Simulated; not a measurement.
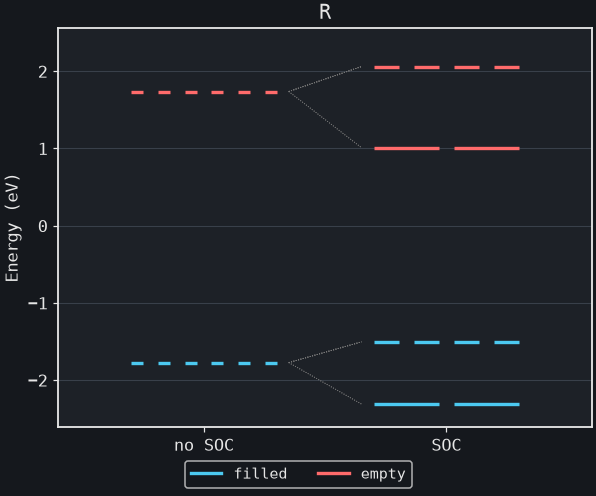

Levels at R, each bar one state with spin counted. Zero is the valence top without spin-orbit coupling, and the two sets are aligned on the mean of the six top valence states at R.

System: CsCl-type TlI, space group Pm-3m, 2 atoms in the cell; cubic a = 4.198 Å. Run without spin-orbit coupling: RPBE with D3(BJ) dispersion, built-in PAW, 6×6×6 k mesh, 420 eV cutoff, Gaussian smearing of 0.1 eV. Run with it: RPBE, built-in PAW, 6×6×6 k mesh, 420 eV cutoff, cold smearing of 0.05 eV. Neither carries moments.

**How does spin-orbit coupling split the valence top at R?**

The threefold valence top at R (six states with spin) splits into a fourfold level on top and a twofold one 0.81 eV below it, the split-off level.

**What happens to the direct gaps?**

The vertical gap goes from 3.51 to 2.52 eV at R. The lowest empty level at R is threefold itself and splits by 1.05 eV.

**And the smallest gap over all k points computed?**

It narrows from 1.74 eV (valence top at (0.167, 0.167, 0.167) in reduced coordinates, conduction bottom at R) to 0.86 eV (valence top at X, conduction bottom at R).

The PAW data sets were made with another functional. LDA, GGA and most meta-GGA functionals understate gaps.

Timing: of two timed runs behind this (inputs of 2 atoms), the shorter took 4.2 s of wall time and the longer 17 s, on one thread of Arm Neoverse V1 or Intel Xeon at 2.3 GHz. Of these: RPBE+D3(BJ) band structure, 4.2 s. The hosts were shared, and the program was a development build.
